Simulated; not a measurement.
# Run report: HgF, band-structure calculation

System: HgF (4 atoms in the cell).
Method: DFT PBEsol, scalar-relativistic, plane waves, PAW, no spin polarisation.

The structure derives from an entry of the Crystallography Open Database. Figures and captions count atoms from 1; the log counts them from 0 in places.

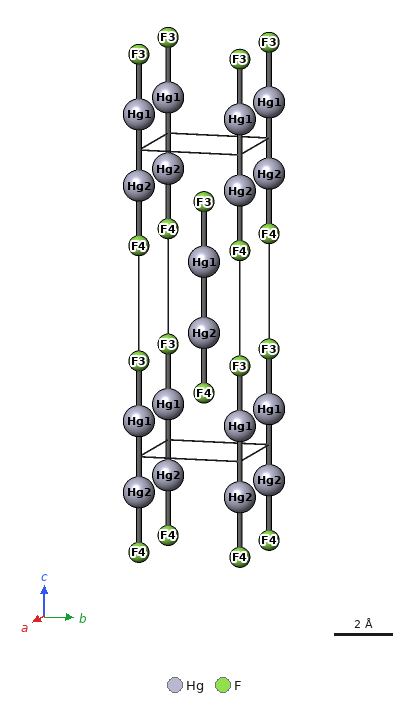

The structure (ball-and-stick view of the cell 2 times as large as that of the calculation, set on its symmetry axes, seen slightly off an axis; atoms are numbered from 1 in the order of the input). An atom can appear more than once, as a periodic image.

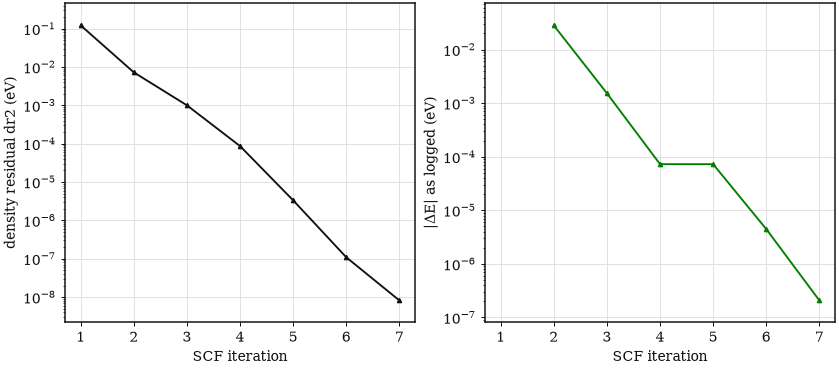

Convergence of the self-consistent field: density residual dr2 and size of the energy change against the SCF iteration. The residual falls at every step.

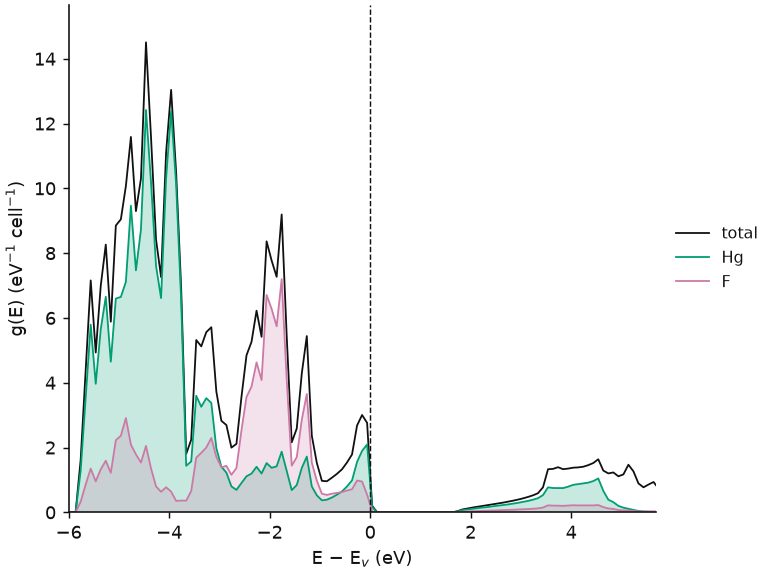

Density of states (projected on Löwdin-orthogonalised atomic shells), with energies from the valence-band top. There is a gap of 1.68 eV on the k-point mesh.

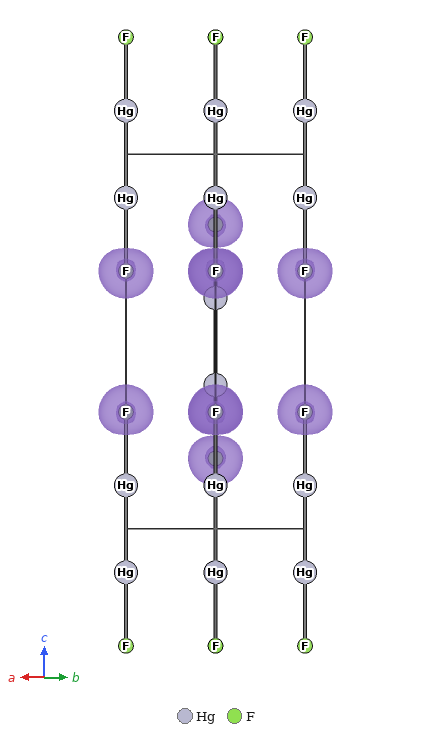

Isosurface of the electron localisation function at 0.7 (purple), seen along [110]. Core shells and regions of very low density are left out. Sticks mark near contacts. The outline is the cell set on symmetry axes. Values along some short contacts: Hg–F (2.13 Å): the ELF peaks at about 0.80 in the valence shell of F, 0.6 Å from its nucleus, and drops to about 0.15 between the two atoms. Hg–Hg (2.53 Å): the ELF is about 0.35 at the midpoint. In a PAW calculation such maps are meaningful between the atoms, not at the nuclei.

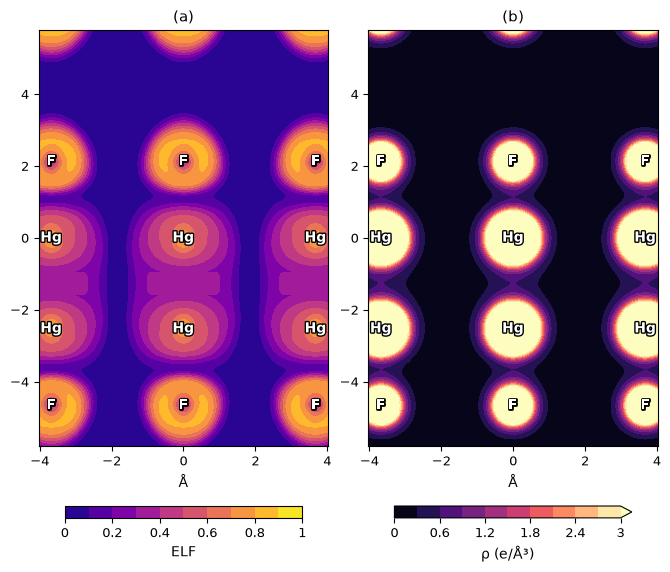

(a) electron localisation function; (b) valence electron density on the (100) plane of the conventional cell. Atoms in the plane: Hg and F. Hg–F (2.13 Å): ρ is about 0.63 e/Å³ halfway; the ELF peaks at about 0.80 in the valence shell of F, 0.6 Å from its nucleus, and drops to about 0.15 between the two atoms. Hg–Hg (2.53 Å): ρ at the midpoint is about 0.6 e/Å³; the ELF is about 0.35 at the midpoint. Away from the nuclei the density in this plane falls to 0.008 e/Å³ at its lowest. The strong features right at Hg lie inside the PAW spheres (semicore, d or f shells) and say nothing about bonding.

These pictures come from the run below.

The input
```yaml
crystal:
  lattice:
    - [-1.8385448528, 1.8385448528, 5.4414422356]
    - [1.8385448528, -1.8385448528, 5.4414422356]
    - [1.8385448528, 1.8385448528, -5.4414422356]
  atoms:
    - { symbol: Hg, position: [0.1161017516, 0.1161017516, 0.0] }
    - { symbol: Hg, position: [0.8838982484, 0.8838982484, 0.0] }
    - { symbol: F, position: [0.3119822169, 0.3119822169, 0.0] }
    - { symbol: F, position: [0.6880177831, 0.6880177831, 0.0] }
basis:
  ecutwfc: 420
kpoints:
  mp_grid: { grid: [10, 10, 10] }
  band_path:
    path:
      - [[0.0, 0.0, 0.0], [0.0, 0.0, 0.5], [0.25, 0.25, 0.25], [0.0, 0.5, 0.0], [0.0, 0.0, 0.0], [0.5, 0.5, -0.5], [0.27854042, 0.72145958, -0.27854042]]
      - [[-0.27854042, 0.27854042, 0.27854042], [0.0, 0.0, 0.0]]
      - [[0.0, 0.0, 0.5], [-0.05708085, 0.05708085, 0.5]]
      - [[0.5, 0.5, -0.05708085], [0.5, 0.5, -0.5]]
    npoints: 14
hamiltonian:
  xc: pbesol
scf:
  occupations: { method: gaussian, width: 0.02 }
  n_extra_bands: 10
output:
  forces: true
  stress: true
  eigenvalues: true
  populations: true
  dos: { projected: true, de: 0.02, nscf_kmesh: { grid: [15, 15, 15] } }
  bader: true
  write_density: true
  write_potential: true
  elf: true
  volumetric_format: npy
```

Command:
```bash
dft run input.yaml --threads 1 --pin off --max-ram 2560MiB --backend cpu --events-out ev --progress --plain --runs-dir out
```

The program's output
```
scf.n_extra_bands = 10 over 27 filled bands (N_el = 54.0): the run solves 37 bands
Engine: dft, x86_64-unknown-linux-gnu
Pseudopotentials: kind: paw
Pseudopotential: Hg, paw, valence charge 20, recommended cutoff 420 eV (normal), Hg.paw
Pseudopotential: F, paw, valence charge 7, recommended cutoff 420 eV (normal), F.paw
Functional definition: PBEsol
  exchange = pbesol_x
  correlation = pbesol_c
Crystal: 4 atoms, lattice volume = 73.574 Å³
Basis set: ecut = 420 eV, 1407 PW (Γ), exchange–correlation on 90×90×90 points (8 copies of the dense FFT grid, shifted against one another)
Bands: 37, of which v1, the nominal top of the filled ones, is band 27 counted from 1 (26 counted from 0)
Symmetry: 16 space group operations
Space group: I4/mmm (ITA 139), of the structure as read, at distance tolerance 4.2e-5 Å
k-points: 102 of 1000
Non-local potential: Hg, projectors of the file, l = 0: 3, l = 1: 2, l = 2: 2, l = 3: 1
Non-local potential: F, projectors of the file, l = 0: 2, l = 1: 2, l = 2: 1
PAW form: soft (Blöchl's): semilocal exchange-correlation on the pseudo side does not see the compensation charge
PAW frozen core: Hg, regenerated for the run's functional, and the local potential with it (the file was generated under x = pbe(κ = 0.804, μ = 0.2195149727645171), c = pbe(β = 0.06672455060314922))
PAW frozen core: F, regenerated for the run's functional, and the local potential with it (the file was generated under x = pbe(κ = 0.804, μ = 0.2195149727645171), c = pbe(β = 0.06672455060314922))
PAW one-centre angular grid: Hg, 590 points (default); XC on 64 Gauss nodes
PAW one-centre angular grid: F, 110 points (default); XC on 64 Gauss nodes
Initial density: superposition of atomic densities (neutral atoms: chi_scale 0, normalization atom), corrected by the library's trained network
Initial wavefunctions: pseudopotential atomic-orbital guess
Functional: x = pbesol(κ = 0.804, μ = 0.12345679012345678), c = pbesol(β = 0.046)
SCF iter   1: F=—  HF=-28936.073728 eV  |F-HF|=—  |Δ(HF+E_count)|=         —  Δρ=1.53e-2  dr2=1.21e-1  ethr=1.77e-3  ⟨swp⟩=6.3  Hψ=15617  notcnv=0  defer=28
preconditioner: auto → Resta (q_TF=auto, 2.591 Å⁻¹)  ε∞=3.8  [insulator: Δε(μ)=1.739 eV  Ē_g=15.928 eV  σ=0.020 eV  W_gap=1.00  n_scr=24 (ndim 8)  ℏωp=26.7 eV  f_vac=0.112  D(μ)=0.00/eV (n_scr^D=0)  ε∞_Penn≈3.8]
SCF iter   2: F=—  HF=-28936.045529 eV  |F-HF|=—  |Δ(HF+E_count)|=   2.82e-2  Δρ=4.32e-3  dr2=7.23e-3  ethr=2.24e-4  ⟨swp⟩=2.0  Hψ=7145  notcnv=0  defer=391
SCF iter   3: F=—  HF=-28936.043995 eV  |F-HF|=—  |Δ(HF+E_count)|=   1.53e-3  Δρ=1.25e-3  dr2=1.00e-3  ethr=1.34e-5  ⟨swp⟩=2.0  Hψ=5923  notcnv=0  defer=402
SCF iter   4: F=—  HF=-28936.043923 eV  |F-HF|=—  |Δ(HF+E_count)|=   7.27e-5  Δρ=3.28e-4  dr2=8.64e-5  ethr=1.86e-6  ⟨swp⟩=2.1  Hψ=5106  notcnv=0  defer=402
SCF iter   5: F=—  HF=-28936.043850 eV  |F-HF|=—  |Δ(HF+E_count)|=   7.26e-5  Δρ=6.83e-5  dr2=3.33e-6  ethr=1.60e-7  ⟨swp⟩=2.2  Hψ=4686  notcnv=0  defer=402
SCF iter   6: F=—  HF=-28936.043855 eV  |F-HF|=—  |Δ(HF+E_count)|=   4.47e-6  Δρ=1.08e-5  dr2=1.09e-7  ethr=6.16e-9  ⟨swp⟩=2.0  Hψ=5087  notcnv=0  defer=402
SCF iter   7: F=-28936.043855 eV  HF=-28936.043855 eV  |F-HF|=1.55e-8  |Δ(HF+E_count)|=   2.08e-7  Δρ=2.55e-6  dr2=8.17e-9  ethr=1.85e-10  ⟨swp⟩=13.2  Hψ=26112  notcnv=0
SCF 1 converged in 7 iterations: F = -28936.043855 eV  dr2 = 8.17e-9
  greatest PAW one-centre occupation: 1.000 electrons in one spin orbital (limit 2), on the Hg atom at site 1 (counted from 0), in its partial waves of l = 0
NSCF: frozen V_eff on 130 k-points
NSCF: frozen V_eff on 288 k-points
SCF converged after 7 iterations
Free energy (F): -28936.043855 eV
Harris-Foulkes:  -28936.043855 eV  (|F-HF|=1.55e-8)
Internal energy: -28936.043855 eV  (E = F + TS)
E sigma→0 (E₀):  -28936.043855 eV
Fermi energy:    8.533679 eV
--- Per-component energies (eV) ---
  E_band       = -976.921110
  E_kinetic    = 1616.604899
  E_local      = -6946.357060  (includes V_loc(G=0)·N_el)
  E_nonlocal   = 303.076800
  E_hartree    = 2895.684967
  E_xc         = -592.367456
  E_vxc        = -722.463996  (∫ρ·V_xc dr)
  E_paw        = -19988.823034  (= ΣΔE_a)
  E_vpaw       = -1019.157307  (= ΣTr[D̂ρ^β])
  E_aug_tail   = 0.005773  (compensation charges beyond the density's cutoff)
  E_ewald      = -6224.610931
  E_core_change = 0.742188  (= ΣΔE_core)
  E_smearing   = -0.000000  (= −TS)
  E_closure    = -0.000000  (closes the sum)
  Σ components = -28936.043855   (vs F -28936.043855, Δ=0.00e0)
--- Forces (eV/Å), atoms counted from 1 ---
  atom   1  Hg     0.00000000     0.00000000    -0.00096630
  atom   2  Hg     0.00000000     0.00000000     0.00096630
  atom   3  F      0.00000000     0.00000000     0.00068570
  atom   4  F     -0.00000000     0.00000000    -0.00068570
  max |Σ_I F_I| component: 1.21e-17 eV/Å
--- Stress (GPa, compression-positive) ---
        0.020161       0.000000       0.000000
        0.000000       0.020161       0.000000
        0.000000       0.000000       0.001428
  P = ⅓ Tr σ = 0.0139 GPa (0.139 kbar)
--- Band table (eV; the first three rows and the last of 102) ---
  k-point 0: bands = ["-104.8710", "-104.8612", "-53.4823", "-53.2947", "-53.2372", "-53.2372", "-53.2207", "-53.2207", "-13.6844", "-13.2744", "1.0292", "2.7853", "2.7853", "2.9704", "3.0697", "3.0697", "3.1476", "3.3433", "3.5025", "3.7419", "4.2068", "4.2377", "5.3868", "5.6288", "5.6288", "5.6566", "5.6566", "11.6675", "13.9449", "17.3563", "17.3563", "19.8822", "20.6206", "20.7724", "20.8889", "20.8889", "23.4398"]
  k-point 1: bands = ["-104.8710", "-104.8612", "-53.4823", "-53.2948", "-53.2375", "-53.2375", "-53.2210", "-53.2209", "-13.6592", "-13.2871", "1.0515", "2.7062", "2.7541", "2.9166", "3.0246", "3.0328", "3.2986", "3.3155", "3.3780", "3.7594", "4.2026", "4.2945", "5.0954", "5.6342", "5.6542", "5.8176", "6.2379", "11.7652", "14.1520", "16.4141", "16.4708", "18.8032", "19.9266", "21.8262", "21.8319", "22.1295", "24.0431"]
  k-point 2: bands = ["-104.8710", "-104.8612", "-53.4820", "-53.2948", "-53.2382", "-53.2380", "-53.2215", "-53.2214", "-13.5941", "-13.3220", "1.1029", "2.4516", "2.7023", "2.7424", "3.0668", "3.1703", "3.1811", "3.1828", "3.4779", "3.8185", "4.2231", "4.3901", "5.1881", "5.6313", "5.6341", "6.1865", "6.8561", "12.0308", "14.4006", "14.9696", "15.5998", "17.5930", "18.2052", "21.8151", "23.5369", "24.0723", "24.3646"]
  k-point 101: bands = ["-104.8710", "-104.8612", "-53.4812", "-53.2960", "-53.2376", "-53.2376", "-53.2204", "-53.2204", "-13.6728", "-13.2809", "1.2343", "2.3018", "2.3018", "2.3048", "2.8725", "3.2517", "3.5013", "3.5586", "3.6834", "3.9961", "3.9961", "5.1320", "5.1320", "5.5825", "5.6407", "5.6407", "6.7307", "9.3730", "16.2178", "17.6653", "17.6653", "19.5879", "19.6903", "20.9995", "20.9995", "21.5050", "21.8675"]
--- Löwdin populations: 4 sites ---
  site symbol       q [e]
     0     Hg     19.1540
     1     Hg     19.1540
     2      F      7.6874
     3      F      7.6874
  spilling = 0.005874 (of n_electrons = 54.000000)
--- Bader charges: 4 sites ---
  site symbol  charge [e]  shift [e]
     0     Hg      0.6742     0.0003
     1     Hg      0.6742     0.0003
     2      F     -0.6742     0.0003
     3      F     -0.6742     0.0003
  estimated error of the sums over rays = 1.4e-4 e
```

File bader_charges.tsv
```
# site	symbol	x_ang	y_ang	z_ang	partial_charge_e	electrons	volume_ang3	relative_density_drop	shared_charge_e	partial_wave_shift_e
# quadrature_error_electrons = 1.4e-4
0	Hg	0.0000	0.0000	1.2635	0.67423	79.32577	23.73	-	0.67423	0.00028
1	Hg	0.0000	0.0000	9.6194	0.67424	79.32576	23.73	-	0.67424	0.00028
2	F	0.0000	0.0000	3.3953	-0.67424	9.67424	13.05	-	-0.67424	0.00028
3	F	0.0000	0.0000	7.4876	-0.67423	9.67423	13.05	-	-0.67423	0.00028
```

File populations.tsv
```
# site	symbol	l	j	q
# orbitals = lowdin
# n_electrons = 54.000000
# spilling = 0.005874
0	Hg	0_5S	-	1.996820
0	Hg	0_6S	-	1.229281
0	Hg	1_5P	-	5.999029
0	Hg	2_5D	-	9.928845
1	Hg	0_5S	-	1.996820
1	Hg	0_6S	-	1.229281
1	Hg	1_5P	-	5.999029
1	Hg	2_5D	-	9.928845
2	F	0_2S	-	1.979511
2	F	1_2P	-	5.707917
3	F	0_2S	-	1.979511
3	F	1_2P	-	5.707917
```

Summary

```csv
quantity,value
outcome,converged
space group (tolerance 0.01 Å),I4/mmm (139)
electrons treated,54
free energy,−28936.0439 eV
Fermi energy,8.534 eV
gap on the k-point mesh,1.68 eV
gap on the band path,1.68 eV
pressure,0.01 GPa
largest force (length of the vector),0.001 eV/Å
hardware,"1 thread of Intel Xeon @ 2.50GHz (Skylake/Cascade Lake), 16 GiB of memory available, shared host"
wall time,89 s
peak memory,0.75 GiB
```

Remarks

Spin–orbit coupling is left out, which matters for Hg.
